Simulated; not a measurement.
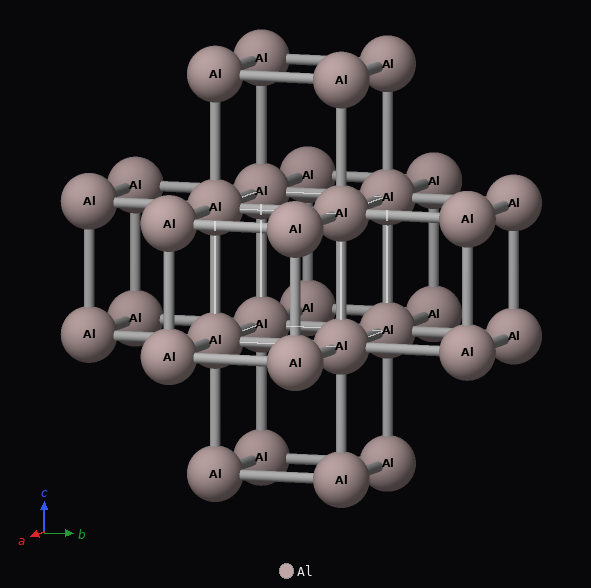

The figure gives a ball-and-stick picture of the atoms, viewed slightly off an axis. The edges of the simulation cell are marked. The first bonded neighbours in the surrounding cells are also shown.

The program read this input:
```yaml
crystal:
  lattice:
    - [-0.843634118, 1.6872682361, 1.6872682361]
    - [1.6872682361, -0.843634118, 1.6872682361]
    - [1.6872682361, 1.6872682361, -0.843634118]
  atoms:
    - { symbol: Al, position: [0.0, 0.0, 0.0] }
basis:
  ecutwfc: 500
kpoints:
  mp_grid: { grid: [30, 30, 30] }
hamiltonian:
  xc: r2scan
scf:
  occupations: { method: gaussian, width: 0.15 }
output:
  forces: true
  stress: true
  eigenvalues: true
```
Run as:
```sh
dft run input.yaml --threads 1 --pin off --max-ram 2560MiB --backend cpu --events-out ev --progress --plain --runs-dir out
```

Method used: DFT r2SCAN, scalar-relativistic, plane waves, PAW. It ran with a 500 eV plane-wave basis, a 30×30×30 grid in reciprocal space, Gaussian smearing of 0.15 eV, no spin polarisation.

**Classify it as metallic or gapped, with the value.**

No gap: in this calculation bands cross the Fermi level.

**Which way would the volume go on relaxing?**

The computed pressure is 18.7 GPa (compressed: it would expand).

Its origin is a structure listed in the Materials Project. The cell was then strained or its atoms displaced on purpose. It was the input of a calculation with the program.

At this level of theory the run's own cell isn't at rest (compressed, at 19 GPa), so its distances can differ from those at equilibrium, the more so the softer the solid.

Cost: the r2SCAN single point behind this took 15 s on one thread of Arm Neoverse V1, with a peak memory of 0.42 GiB. The host was shared, so the time is rough. The program was a development build.
